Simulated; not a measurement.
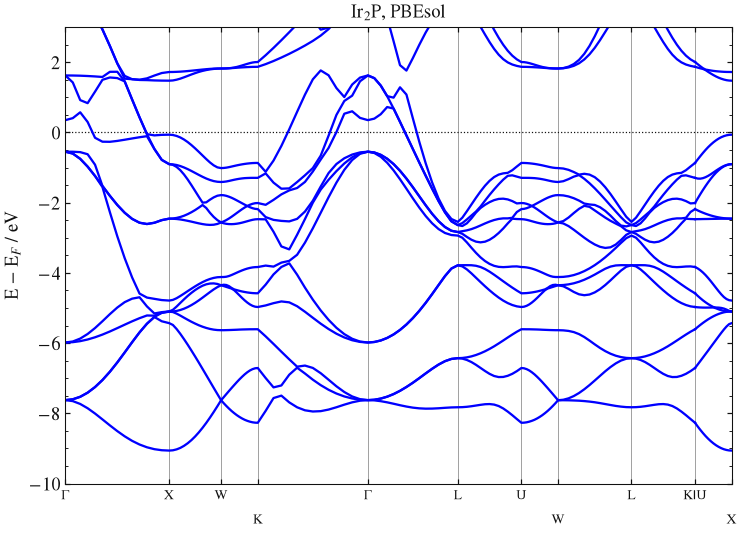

Band structure. Energies are counted from the Fermi level.

**What lattice type does the k path imply?**

A face-centred cubic lattice: the path Γ–X–W–K–Γ–L–U–W–L–K|U–X runs through the special points of its Brillouin zone.

System: antifluorite-type Ir₂P, space group Fm-3m (No. 225), 3 atoms in the primitive cell.

Space group Fm-3m (No. 225). a = 5.535 Å, b = 5.535 Å, c = 5.535 Å, α = 90.00°, β = 90.00°, γ = 90.00°
| atom | site | symmetry | x | y | z |
| --- | --- | --- | --- | --- | --- |
| Ir | 8c | -43m | 0.2500 | 0.2500 | 0.7500 |
| P | 4a | m-3m | 0.0000 | 0.0000 | 0.0000 |

PBEsol, JTH PAW, no spin polarisation, no spin-orbit coupling, 8×8×8 k mesh, 840 eV cutoff, Fermi-Dirac smearing of 0.05 eV.

**Is there a gap at the Fermi level?**

A metal: bands cross the Fermi level along this path.

Spin-orbit coupling is left out, which matters for Ir. The PAW data sets were made with another functional. Bands are joined in order of energy, so crossings between the computed points show as kinks or gaps.

The PBEsol band structure behind this (3 atoms in its input) took 8.8 s of wall time on 2 threads of Arm Neoverse V1, with a peak memory of 0.44 GiB. The host was shared, so the time is rough. The program was a development build.
